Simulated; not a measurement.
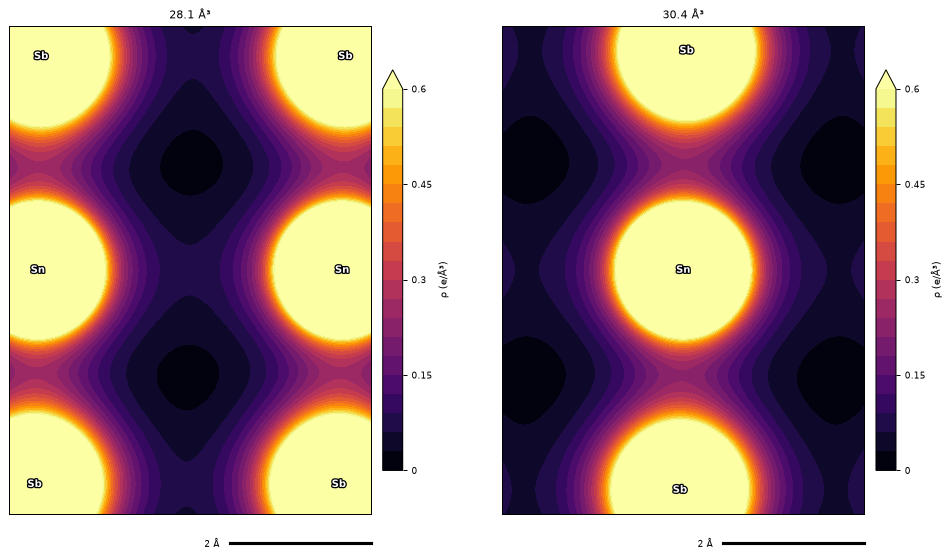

SnSb. The valence electron density of cells scaled evenly to different volumes (given per atom above each panel), on the (011̄) plane of each (indices in the axes of the cell below), at one length scale and on one colour scale.

All numbers below come from Kohn-Sham DFT of a periodic cell, B3LYP, built-in PAW.

The largest cell:

```
Sb Sn
1.0
     2.19565    1.26766    3.64384
    -2.19565    1.26766    3.64384
     0.00000   -2.53532    3.64384
Sb Sn
1 1
Direct
  0.50000 0.50000 0.50000
  0.00000 0.00000 0.00000
```

| volume (Å³/atom) | Sn–Sb contact in the plane (Å) | ρ at its midpoint (e/Å³) | pressure (GPa) | 
| --- | --- | --- | --- |
| 28.13 | 3.041 | 0.266 | 4.3 | 
| 28.70 | 3.062 | ? | ? | 
| 30.43 | 3.122 | 0.237 | −0.3 | 

**What values belong in the row with question marks?**

Over the known rows ln ρ falls by 1.43 per Å of Sn–Sb distance (the line through the two), which gives 0.258 e/Å³ at 3.062 Å; the calculation gives 0.259 e/Å³. For the pressure, a straight line in volume between the neighbouring rows gives 3.2 GPa; the calculation gives 3.0.

Time and hardware: 3 timed runs behind this (B3LYP single point; inputs of 2 atoms) took 17 s of wall time each, on 2 threads of Intel Xeon at 2.6 GHz (Ice Lake). Launch command: `dft run input.yaml --threads 2 --pin off --max-ram 5632MiB --backend cpu --events-out ev --progress --plain --runs-dir out`. The hosts were shared, so the times are rough. The program was a development build.
